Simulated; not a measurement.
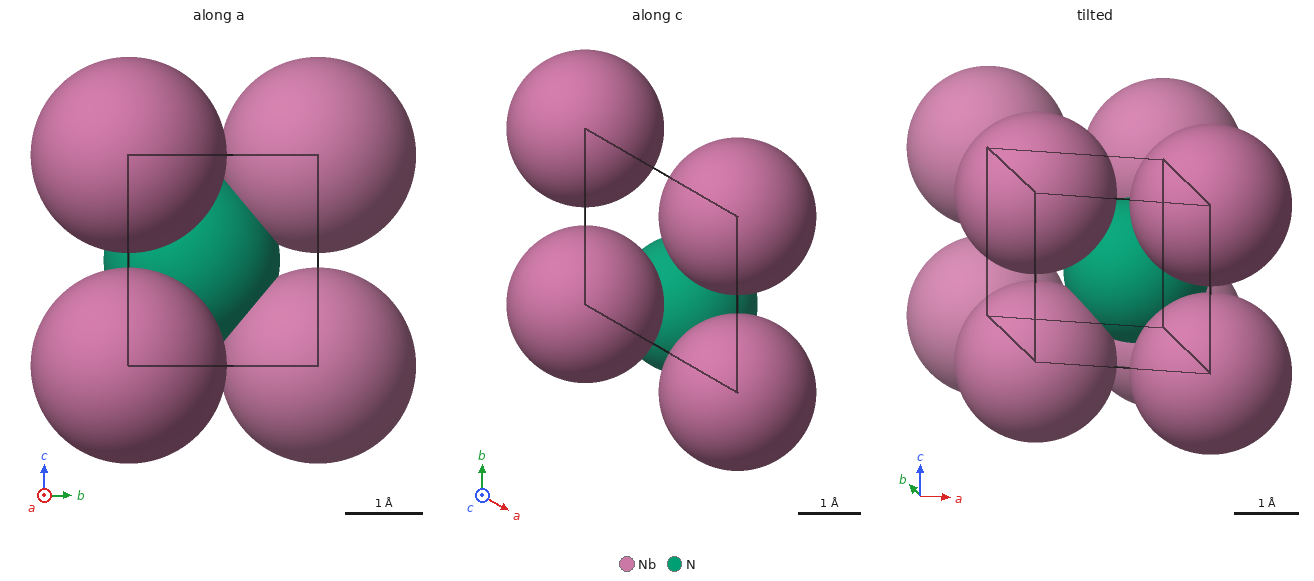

We look at a space-filling model of the crystal along the a axis, along the c axis and slightly off an axis. Lines trace the edges of the conventional unit cell. Cell: a = 2.875 Å, b = 2.875 Å, c = 2.770 Å, α = 90.00°, β = 90.00°, γ = 120.00°.

What can be read from this drawing?

- This is NbN.
- Space group P-6m2 (No. 187), lattice primitive hexagonal.
- It belongs to the family called tungsten carbide (WC) type.
- It has 2 atoms to the cell (1 Nb, 1 N).
- Each Nb atom is coordinated by eight Nb and six N (about 2.8 to 2.9 Å to Nb, 2.2 Å to N). N bonds to six Nb in a trigonal prismatic arrangement at about 2.2 Å.

Origin of the cell: a structure as deposited in the Crystallography Open Database. The cell was then strained or its atoms displaced on purpose. It was run through an electronic-structure code as a DFT input.

At this level of theory the cell isn't at rest (compressed, at 39 GPa), so its distances can differ from those at equilibrium, the more so the softer the solid.

Timing: the PBE single point behind this (2 atoms in its input) needed 21 s on one thread (processor not recorded). Command: `dft run input.yaml --threads 1 --pin off --max-ram 1331MiB --backend cpu --events-out ev --progress --plain --runs-dir out`. The program was a development build.
